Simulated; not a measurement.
# Run report: PbI2, phonon calculation

The run: phonon calculation of PbI2 (3 atoms in the cell). Method and program: DFT, r2SCAN, PAW with the program's default frozen-core files, scalar-relativistic; harmonic phonons by finite displacements, no spin polarisation.

The structure derives from an entry of the Crystallography Open Database. It belongs to a series of runs on one base structure; here: zone-centre phonons by PAW under 7 GPa. Figures and captions count atoms from 1; the log counts them from 0 in places.

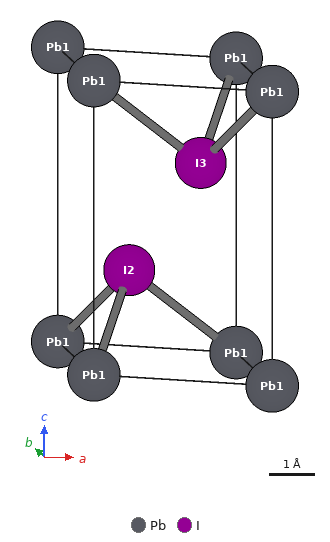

Figure 1. The structure as given in the input (ball-and-stick view of the cell of the calculation, seen slightly off an axis; atoms are numbered from 1 in the order of the input). Near neighbours in the crystal (not all of them lie inside the picture): Pb has 6 I at 3.12 Å; I has 3 Pb at 3.12 Å.

Input file:
```yaml
crystal:
  lattice:
    - [4.21825429143, 0.0, 0.0]
    - [-2.10912714572, 3.65311537601, 0.0]
    - [0.0, 0.0, 6.69158891528]
  atoms:
    - { symbol: Pb, position: [0.0, 0.0, 0.0] }
    - { symbol: I, position: [0.333333333333, 0.666666666667, 0.292629074569] }
    - { symbol: I, position: [0.666666666667, 0.333333333333, 0.707370925431] }
kpoints:
  mp_grid: { grid: [6, 6, 4] }
scf:
  occupations: { method: fixed }
hamiltonian:
  xc: r2scan
  pseudopotentials: { kind: paw }
phonons:
  supercell: [1, 1, 1]
```

Run on 1 thread of Intel Xeon (Granite Rapids), 64 GiB of memory available, shared host.

Run as:
```bash
dft run input.yaml --threads 1 --pin off --max-ram 3072MiB --backend cpu --events-out ev --progress --plain --runs-dir out
```

Log:
```
Engine: dft, x86_64-unknown-linux-gnu
Pseudopotentials: kind: paw
Pseudopotential: Pb, paw, valence charge 14, recommended cutoff 500 eV (meta_gga), Pb.paw
Pseudopotential: I, paw, valence charge 17, recommended cutoff 500 eV (meta_gga), I.paw
Functional definition: r2SCAN
  parameter k0 = 0.174
  parameter k1 = 0.065
  parameter a1 = 4.9479
  exchange = r2scan_x(k0 = k0, k1 = k1, a1 = a1)
  correlation = r2scan_c
Crystal: 3 atoms, lattice volume = 103.116 Å³
Basis set: ecut = 500 eV, 2647 PW (Γ), exchange–correlation on 160×160×250 points (125 copies of the dense FFT grid, shifted against one another)
Bands: 29, of which v1, the nominal top of the filled ones, is band 24 counted from 1 (23 counted from 0)
Symmetry: 12 space group operations
k-points: 24 of 144
Non-local potential: Pb, projectors of the file, l = 0: 2, l = 1: 2, l = 2: 2, l = 3: 2
Non-local potential: I, projectors of the file, l = 0: 2, l = 1: 2, l = 2: 2, l = 3: 2
PAW form: soft (Blöchl's): semilocal exchange-correlation on the pseudo side does not see the compensation charge
PAW frozen core: Pb, regenerated for the run's functional (the file was generated under x = pbe(κ = 0.804, μ = 0.2195149727645171), c = pbe(β = 0.06672455060314922))
PAW frozen core: I, regenerated for the run's functional (the file was generated under x = pbe(κ = 0.804, μ = 0.2195149727645171), c = pbe(β = 0.06672455060314922))
PAW one-centre angular grid: Pb, 590 points (default); XC on 160 Gauss nodes
PAW one-centre angular grid: I, 590 points (default); XC on 160 Gauss nodes
Initial density: superposition of atomic densities (neutral atoms: chi_scale 0, normalization atom), corrected by the library's trained network
Initial wavefunctions: pseudopotential atomic-orbital guess
Functional: x = r2scan, c = r2scan; τ floored in thin density (d = 2e-4 eV/Å³)
SCF iter   1: F=—  HF=-26978.692697 eV  |F-HF|=—  |Δ(HF+E_count)|=         —  Δρ=4.13e-3  dr2=1.78e-2  dr2_τ=2.30e-3  ethr=1.77e-3  ⟨swp⟩=5.0  Hψ=2739  notcnv=0  defer=66
preconditioner: auto → Resta (q_TF=auto, 2.402 Å⁻¹)  ε∞=2.8  [insulator: Δε(μ)=2.002 eV  Ē_g=14.422 eV  n_scr=22 (ndim 8)  ℏωp=19.3 eV  f_vac=0.032  ε∞_Penn≈2.8]
SCF iter   2: F=—  HF=-26978.704061 eV  |F-HF|=—  |Δ(HF+E_count)|=   1.14e-2  Δρ=1.87e-3  dr2=3.67e-3  dr2_τ=8.32e-5  ethr=3.71e-5  ⟨swp⟩=3.0  Hψ=1312  notcnv=0  defer=70
SCF iter   3: F=—  HF=-26978.703912 eV  |F-HF|=—  |Δ(HF+E_count)|=   1.50e-4  Δρ=3.96e-4  dr2=1.27e-4  dr2_τ=1.54e-5  ethr=7.65e-6  ⟨swp⟩=2.9  Hψ=1334  notcnv=0  defer=69
SCF iter   4: F=—  HF=-26978.703989 eV  |F-HF|=—  |Δ(HF+E_count)|=   7.79e-5  Δρ=1.57e-4  dr2=2.06e-5  dr2_τ=5.95e-7  ethr=2.65e-7  ⟨swp⟩=3.0  Hψ=1303  notcnv=0  defer=69
SCF iter   5: F=—  HF=-26978.704005 eV  |F-HF|=—  |Δ(HF+E_count)|=   1.56e-5  Δρ=4.35e-5  dr2=2.51e-6  dr2_τ=6.69e-8  ethr=4.30e-8  ⟨swp⟩=2.0  Hψ=1246  notcnv=0  defer=66
SCF iter   6: F=—  HF=-26978.704005 eV  |F-HF|=—  |Δ(HF+E_count)|=   9.03e-8  Δρ=9.85e-6  dr2=9.55e-8  dr2_τ=5.30e-9  ethr=5.22e-9  ⟨swp⟩=2.0  Hψ=878  notcnv=0  defer=57
SCF iter   7: F=—  HF=-26978.704005 eV  |F-HF|=—  |Δ(HF+E_count)|=   7.44e-8  Δρ=2.65e-6  dr2=6.47e-9  dr2_τ=2.81e-10  ethr=1.99e-10  ⟨swp⟩=3.0  Hψ=1260  notcnv=0  defer=57
SCF iter   8: F=—  HF=-26978.704005 eV  |F-HF|=—  |Δ(HF+E_count)|=   8.93e-9  Δρ=7.22e-7  dr2=4.62e-10  dr2_τ=1.74e-11  ethr=1.35e-11  ⟨swp⟩=2.0  Hψ=1248  notcnv=0  defer=57
SCF iter   9: F=-26978.704005 eV  HF=-26978.704005 eV  |F-HF|=1.82e-11  |Δ(HF+E_count)|=    0.00e0  Δρ=1.53e-7  dr2=2.67e-11  dr2_τ=4.45e-13  ethr=1.00e-12  ⟨swp⟩=14.8  Hψ=4537  notcnv=0
SCF 1 converged in 9 iterations: F = -26978.704005 eV  dr2 = 2.67e-11
  greatest PAW one-centre occupation: 0.999 electrons in one spin orbital (limit 2), on the I atom at site 2 (counted from 0), in its partial waves of l = 2
Initial density: handed on by an earlier stage of this run
Initial wavefunctions: those handed on with the density
iter 1 solved again at ethr=1.00e-12 eV; its pass at ethr=3.10e-3 eV (dr2=2.67e-11 eV) is discarded
SCF iter   1: F=—  HF=-26978.704005 eV  |F-HF|=—  |Δ(HF+E_count)|=         —  Δρ=1.53e-7  dr2=2.67e-11  dr2_τ=4.45e-13  ethr=1.00e-12  ⟨swp⟩=2.5  Hψ=2819  notcnv=0
preconditioner: auto → Resta (q_TF=auto, 2.402 Å⁻¹)  ε∞=2.8  [insulator: Δε(μ)=2.025 eV  Ē_g=14.392 eV  n_scr=22 (ndim 8)  ℏωp=19.3 eV  f_vac=0.034  ε∞_Penn≈2.8]
SCF iter   2: F=-26978.704005 eV  HF=-26978.704005 eV  |F-HF|=0.00e0  |Δ(HF+E_count)|=  1.46e-11  Δρ=8.41e-8  dr2=8.62e-12  dr2_τ=1.43e-13  ethr=1.00e-12  ⟨swp⟩=4.0  Hψ=2161  notcnv=0
SCF 2 converged in 2 iterations: F = -26978.704005 eV  dr2 = 8.62e-12
Symmetry: 2 space group operations
k-points: 47 of 144 (time reversal used)
iter 1 solved again at ethr=1.45e-8 eV; its pass at ethr=3.10e-3 eV (dr2=6.98e-6 eV) is discarded
SCF iter   1: F=—  HF=-26978.703991 eV  |F-HF|=—  |Δ(HF+E_count)|=         —  Δρ=4.08e-5  dr2=6.38e-6  dr2_τ=4.25e-8  ethr=1.45e-8  ⟨swp⟩=4.0  Hψ=6249  notcnv=0  defer=133
SCF iter   2: F=—  HF=-26978.703987 eV  |F-HF|=—  |Δ(HF+E_count)|=   3.90e-6  Δρ=1.98e-5  dr2=9.52e-7  dr2_τ=1.48e-8  ethr=1.33e-8  ⟨swp⟩=2.0  Hψ=1496  notcnv=0  defer=69
SCF iter   3: F=—  HF=-26978.703991 eV  |F-HF|=—  |Δ(HF+E_count)|=   4.08e-6  Δρ=7.82e-6  dr2=7.00e-8  dr2_τ=1.93e-9  ethr=1.98e-9  ⟨swp⟩=2.3  Hψ=1882  notcnv=0  defer=61
SCF iter   4: F=—  HF=-26978.703991 eV  |F-HF|=—  |Δ(HF+E_count)|=   3.19e-8  Δρ=1.88e-6  dr2=5.21e-9  dr2_τ=2.41e-10  ethr=1.46e-10  ⟨swp⟩=2.0  Hψ=1949  notcnv=0  defer=61
SCF iter   5: F=—  HF=-26978.703991 eV  |F-HF|=—  |Δ(HF+E_count)|=   1.35e-9  Δρ=4.09e-7  dr2=1.71e-10  dr2_τ=1.61e-11  ethr=1.09e-11  ⟨swp⟩=3.0  Hψ=2438  notcnv=0  defer=61
SCF iter   6: F=—  HF=-26978.703991 eV  |F-HF|=—  |Δ(HF+E_count)|=  1.78e-10  Δρ=1.12e-7  dr2=9.95e-12  dr2_τ=4.95e-13  ethr=1.00e-12  ⟨swp⟩=2.4  Hψ=1675  notcnv=0  defer=61
SCF iter   7: F=-26978.703991 eV  HF=-26978.703991 eV  |F-HF|=7.28e-12  |Δ(HF+E_count)|=  7.28e-12  Δρ=2.63e-8  dr2=5.64e-13  dr2_τ=3.53e-14  ethr=1.00e-12  ⟨swp⟩=6.2  Hψ=5927  notcnv=0
SCF 3 converged in 7 iterations: F = -26978.703991 eV  dr2 = 5.64e-13
  greatest PAW one-centre occupation: 0.999 electrons in one spin orbital (limit 2), on the I atom at site 1 (counted from 0), in its partial waves of l = 2
iter 1 solved again at ethr=1.95e-8 eV; its pass at ethr=3.10e-3 eV (dr2=9.35e-6 eV) is discarded
SCF iter   1: F=—  HF=-26978.703993 eV  |F-HF|=—  |Δ(HF+E_count)|=         —  Δρ=2.42e-5  dr2=1.80e-6  dr2_τ=2.32e-8  ethr=1.95e-8  ⟨swp⟩=3.2  Hψ=6141  notcnv=0  defer=135
preconditioner: auto → Resta (q_TF=auto, 2.402 Å⁻¹)  ε∞=2.8  [insulator: Δε(μ)=2.017 eV  Ē_g=14.391 eV  n_scr=22 (ndim 8)  ℏωp=19.3 eV  f_vac=0.034  ε∞_Penn≈2.8]
SCF iter   2: F=—  HF=-26978.703993 eV  |F-HF|=—  |Δ(HF+E_count)|=   4.26e-7  Δρ=1.24e-5  dr2=2.97e-7  dr2_τ=5.47e-9  ethr=3.74e-9  ⟨swp⟩=2.2  Hψ=1600  notcnv=0  defer=79
SCF iter   3: F=—  HF=-26978.703993 eV  |F-HF|=—  |Δ(HF+E_count)|=   3.48e-8  Δρ=4.32e-6  dr2=2.19e-8  dr2_τ=5.94e-10  ethr=6.19e-10  ⟨swp⟩=2.6  Hψ=1870  notcnv=0  defer=79
SCF iter   4: F=—  HF=-26978.703993 eV  |F-HF|=—  |Δ(HF+E_count)|=   1.25e-8  Δρ=1.17e-6  dr2=2.27e-9  dr2_τ=7.12e-11  ethr=4.57e-11  ⟨swp⟩=2.0  Hψ=1920  notcnv=0  defer=79
SCF iter   5: F=—  HF=-26978.703993 eV  |F-HF|=—  |Δ(HF+E_count)|=  6.62e-10  Δρ=3.38e-7  dr2=1.47e-10  dr2_τ=6.21e-12  ethr=4.72e-12  ⟨swp⟩=3.0  Hψ=2572  notcnv=0  defer=79
SCF iter   6: F=—  HF=-26978.703993 eV  |F-HF|=—  |Δ(HF+E_count)|=  6.18e-11  Δρ=1.04e-7  dr2=1.43e-11  dr2_τ=4.94e-13  ethr=1.00e-12  ⟨swp⟩=2.7  Hψ=2218  notcnv=0  defer=79
SCF iter   7: F=-26978.703993 eV  HF=-26978.703993 eV  |F-HF|=0.00e0  |Δ(HF+E_count)|=  3.64e-12  Δρ=2.59e-8  dr2=6.78e-13  dr2_τ=3.98e-14  ethr=1.00e-12  ⟨swp⟩=6.7  Hψ=5914  notcnv=0
SCF 4 converged in 7 iterations: F = -26978.703993 eV  dr2 = 6.78e-13
iter 1 solved again at ethr=1.00e-12 eV; its pass at ethr=3.10e-3 eV (dr2=2.92e-10 eV) is discarded
SCF iter   1: F=—  HF=-26978.703993 eV  |F-HF|=—  |Δ(HF+E_count)|=         —  Δρ=8.18e-7  dr2=2.69e-10  dr2_τ=5.95e-9  ethr=1.00e-12  ⟨swp⟩=3.8  Hψ=6927  notcnv=0  defer=68
preconditioner: auto → Resta (q_TF=auto, 2.402 Å⁻¹)  ε∞=2.8  [insulator: Δε(μ)=2.027 eV  Ē_g=14.392 eV  n_scr=22 (ndim 8)  ℏωp=19.3 eV  f_vac=0.034  ε∞_Penn≈2.8]
SCF iter   2: F=—  HF=-26978.703993 eV  |F-HF|=—  |Δ(HF+E_count)|=  5.75e-10  Δρ=4.00e-7  dr2=6.39e-11  dr2_τ=2.79e-12  ethr=1.00e-12  ⟨swp⟩=2.0  Hψ=1739  notcnv=0  defer=68
SCF iter   3: F=—  HF=-26978.703993 eV  |F-HF|=—  |Δ(HF+E_count)|=  6.18e-11  Δρ=9.26e-8  dr2=9.21e-12  dr2_τ=1.87e-13  ethr=1.00e-12  ⟨swp⟩=1.0  Hψ=1316  notcnv=0  defer=68
SCF iter   4: F=-26978.703993 eV  HF=-26978.703993 eV  |F-HF|=7.28e-12  |Δ(HF+E_count)|=  7.28e-12  Δρ=2.44e-8  dr2=7.72e-13  dr2_τ=2.36e-14  ethr=1.00e-12  ⟨swp⟩=6.0  Hψ=5780  notcnv=0
SCF 5 converged in 4 iterations: F = -26978.703993 eV  dr2 = 7.72e-13
SCF converged after 2 iterations
Free energy (F): -26978.704005 eV
Harris-Foulkes:  -26978.704005 eV  (|F-HF|=0.00e0)
Internal energy: -26978.704005 eV  (E = F + TS)
E sigma→0 (E₀):  -26978.704005 eV
Fermi energy:    8.351744 eV
--- Per-component energies (eV) ---
  E_band       = -797.204583
  E_kinetic    = 668.274305
  E_local      = -4804.384776  (includes V_loc(G=0)·N_el)
  E_nonlocal   = 168.974195
  E_hartree    = 2381.183274
  E_xc         = -453.004662
  E_vxc        = -427.778507  (∫ρ·V_xc dr)
  E_paw        = -20107.033763  (= ΣΔE_a)
  E_vpaw       = -1191.309335  (= ΣTr[D̂ρ^β])
  E_aug_tail   = -0.000070  (compensation charges beyond the density's cutoff)
  E_vtau       = 26.652955  (kinetic-family band-sum trace: ∫τ·v_τ [+ j·A + Jᵃ·Aᵃ] dr)
  E_ewald      = -4833.824115
  E_core_change = 1.111608  (= ΣΔE_core)
  E_smearing   = -0.000000  (= −TS)
  E_closure    = 0.000000  (closes the sum)
  Σ components = -26978.704005   (vs F -26978.704005, Δ=0.00e0)
--- Forces (eV/Å), atoms counted from 1 ---
  atom   1  Pb    -0.00000000     0.00000000     0.00000000
  atom   2  I      0.00000000    -0.00000000    -0.00011970
  atom   3  I     -0.00000000     0.00000000     0.00011970
  max |Σ_I F_I| component: 2.31e-18 eV/Å
--- Band table (eV; the first three rows and the last of 24) ---
  k-point 0: bands = ["-37.6139", "-37.6137", "-37.6099", "-37.6099", "-37.6073", "-37.6073", "-37.5835", "-37.5835", "-37.5833", "-37.5833", "-9.2536", "-9.2536", "-9.2170", "-9.2058", "-9.2058", "-5.9571", "-4.7124", "-0.1745", "6.4260", "6.4577", "6.4577", "6.5079", "6.5988", "6.5988", "10.9940", "11.6437", "11.6437", "14.9505", "15.5626"]
  k-point 1: bands = ["-37.6140", "-37.6137", "-37.6099", "-37.6099", "-37.6074", "-37.6074", "-37.5835", "-37.5835", "-37.5833", "-37.5833", "-9.2536", "-9.2536", "-9.2168", "-9.2058", "-9.2058", "-5.8188", "-4.9579", "0.1646", "5.0756", "6.3051", "6.3051", "6.7932", "6.7932", "7.7544", "10.8392", "11.4638", "11.4638", "14.1012", "15.6932"]
  k-point 2: bands = ["-37.6140", "-37.6136", "-37.6098", "-37.6098", "-37.6074", "-37.6074", "-37.5835", "-37.5835", "-37.5833", "-37.5833", "-9.2536", "-9.2536", "-9.2165", "-9.2058", "-9.2058", "-5.4713", "-5.4029", "0.5481", "4.3663", "6.2291", "6.2291", "6.9129", "6.9129", "8.3517", "10.6308", "11.2960", "11.2960", "13.6894", "15.3989"]
  k-point 23: bands = ["-37.6136", "-37.6136", "-37.6103", "-37.6086", "-37.6086", "-37.6072", "-37.5832", "-37.5829", "-37.5829", "-37.5827", "-9.2857", "-9.2857", "-9.2093", "-9.2093", "-9.1867", "-4.5633", "-4.5633", "-0.3209", "3.5929", "3.5929", "3.8639", "6.6197", "6.6197", "7.5154", "10.6236", "10.6236", "11.7946", "15.2667", "16.2576"]
--- Phonons: 3 displaced members + reference (amplitude 0.0025 Å, Σ member SCF iterations 18) ---
  symmetry images taken by strict's conditions (phonons.symmetry_images: auto; settled by no image being taken that strict refuses)
  ASR residual: 1.742e-4 → 0.000e0 eV/Å²; symmetrization residual: 1.273e-4 eV/Å²
  largest component of a force at the reference: 1.2e-4 eV/Å
  ASR residual per site (eV/Å²): 1.74e-4 9.73e-5 9.73e-5
  Γ frequencies (cm⁻¹): 0.00 0.00 0.00 80.89 80.89 94.94 94.94 130.66 137.29
  density of states and harmonic sums: on the 17×17×9 q-mesh, interpolated from the force constants of a 1×1×1 supercell (no non-analytic term)
  largest difference from the sums on the solved wave vectors: F 7.06e-1 eV, S 9.65e-4 and C_V 2.58e-4 eV/K
  zero-point energy: 0.045745 eV/cell   skipped modes (ω ≤ 0): 3   left out of the sums: 1.28e-4 of the cell's modes: C_V's classical limit lies that fraction below 3 k_B per atom; for a crystal, a wire or a layer, F and S can be off by more, and a phonons.interpolated_qmesh denser along its periods is the remedy for the sampling
```

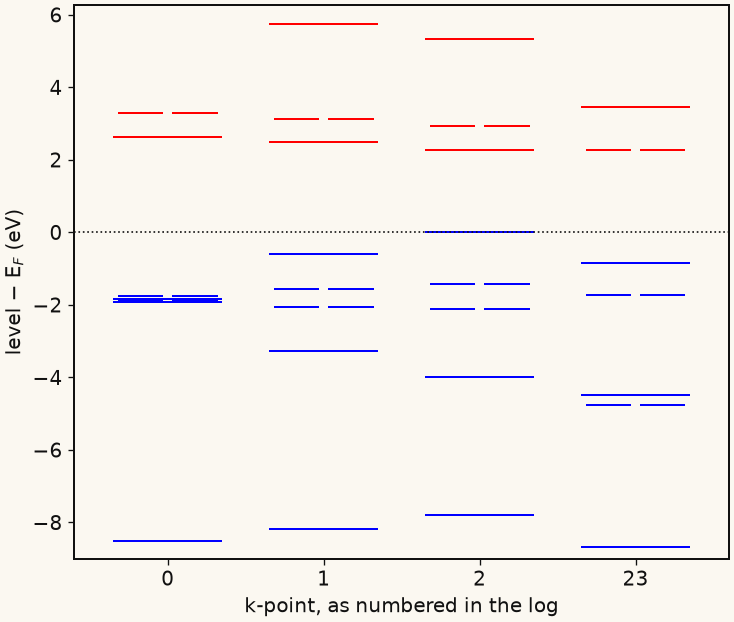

Figure 2. Kohn–Sham levels near the Fermi level (dotted) at the few k-points that the log prints; levels within 0.02 eV of each other stand side by side. Among these points the highest filled and lowest empty levels are 2.27 eV apart; the gap on the full mesh, 2.02 eV, has an edge at a point that isn't printed.

Summary:

```tsv
quantity	value
outcome	converged
space group (tolerance 0.01 Å)	P-3m1 (164)
electrons treated	48
free energy	−26978.7040 eV
Fermi energy	8.352 eV
gap on the k-point mesh	2.02 eV
largest force (length of the vector)	under 0.001 eV/Å
wall time	43 s
peak memory	0.9 GiB
```

Remarks:

Spin–orbit coupling is left out, which matters for Pb.
